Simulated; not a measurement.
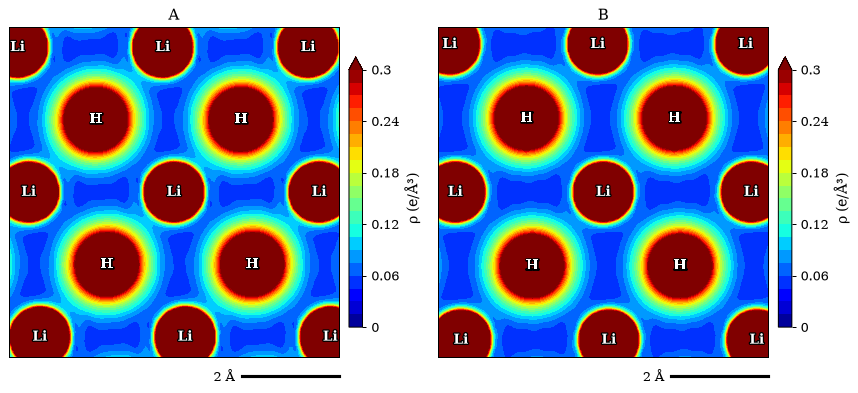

LiH. The valence charge density (pseudo) of two cells that differ in size and shape, on the (011) plane of each (indices in the axes of the calculation cell), at one length scale and on one colour scale; one has 9.8 and the other 10.2 Å³ an atom.

Space group I4/mmm.

The calculation used an electronic-structure code, DFT r2SCAN, scalar-relativistic, plane waves, PAW.

The density is the valence pseudo-density of a PAW calculation; it isn't the true density close to the nuclei.

The larger cell:

```yaml
crystal:
  lattice:
    - [0.00000, 2.19510, 2.11380]
    - [2.19510, 0.00000, 2.11380]
    - [2.19510, 2.19510, 0.00000]
  atoms:
    - { symbol: Li, position: [0.00000, 0.00000, 0.00000] }
    - { symbol: H, position: [0.50000, 0.50000, 0.50000] }
```

The smaller cell: a = 2.992 Å, b = 2.992 Å, c = 3.104 Å, α = 58.75°, β = 58.75°, γ = 62.51°.

> Which panel shows the smaller cell, and what does the compression change?

Panel A is the smaller cell, by 4 % in volume. From the larger cell to the smaller, the shortest Li–H contact goes from 2.11 to 2.03 Å, and the density at its midpoint from 0.1 to 0.12 e/Å³; the pressure goes from −6 to −4.9 GPa; the Kohn–Sham gap goes from 3.4 eV to 3.1 eV.

Cost: of two timed runs behind this (r2SCAN single point; inputs of 2 atoms), the shorter took 2.6 s of wall time and the longer 2.8 s, on one thread of Arm Neoverse V1. Launch command: `dft run input.yaml --threads 1 --pin off --max-ram 2560MiB --backend cpu --events-out ev --progress --plain --runs-dir out`. The hosts were shared, so the times are rough. The program was a development build.
